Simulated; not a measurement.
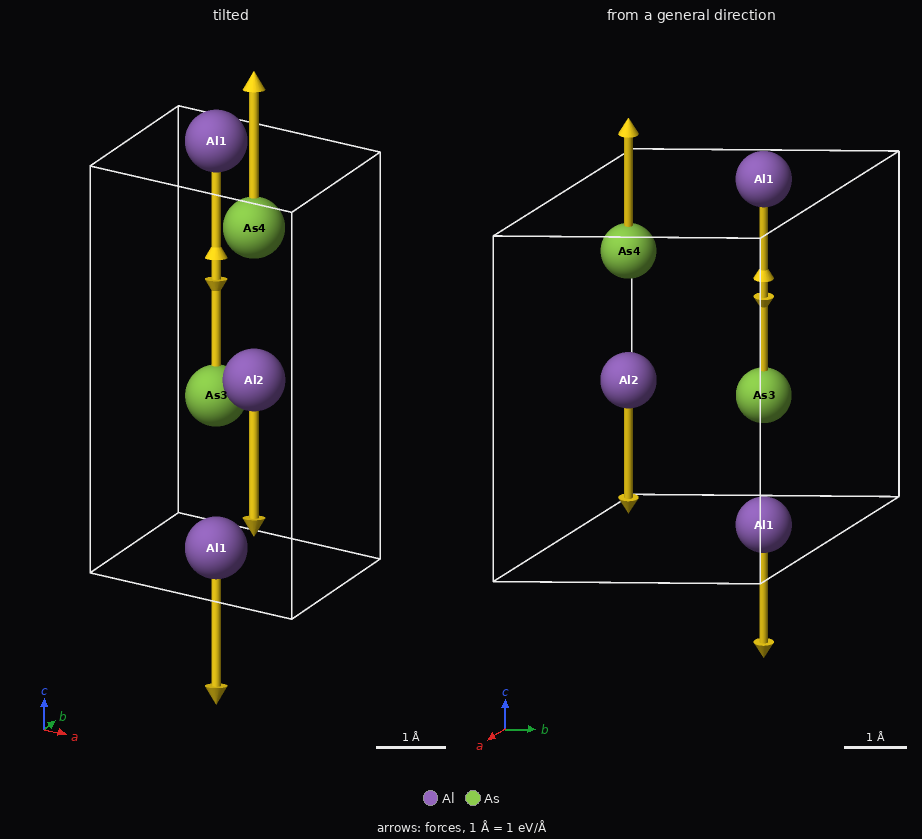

Shown here is a spheres-only view of the crystal, taken slightly off an axis and from a general direction. The parallelepiped is the simulation cell. The arrows are the computed forces on the atoms.

System: AlAs. Theory: DFT PBE, scalar-relativistic, plane waves, PAW. Numerical settings: a basis cut at 420 eV, a 9×9×4 k-point grid, Gaussian smearing of 0.05 eV, no spin polarisation.

Q: Is this an equilibrium geometry?

A: No. The atoms still feel forces of up to about 1.9 eV/Å, far above a usual threshold of 0.01 to 0.03 eV/Å.

Q: Find the atom with the largest force.

A: Al1, Al2, As3 and As4, about 1.9 eV/Å.

Q: How large is the mean force on each element?

A: Mean magnitudes: about Al 1.9 eV/Å, As 1.9 eV/Å.

The structure comes from a structure listed in the Materials Project. The cell was then strained or its atoms displaced on purpose. The program was used for an electronic-structure calculation on it.

The PBE single point behind this (4 atoms in its input) took 6.5 s on one thread (processor not recorded). The program was a development build.
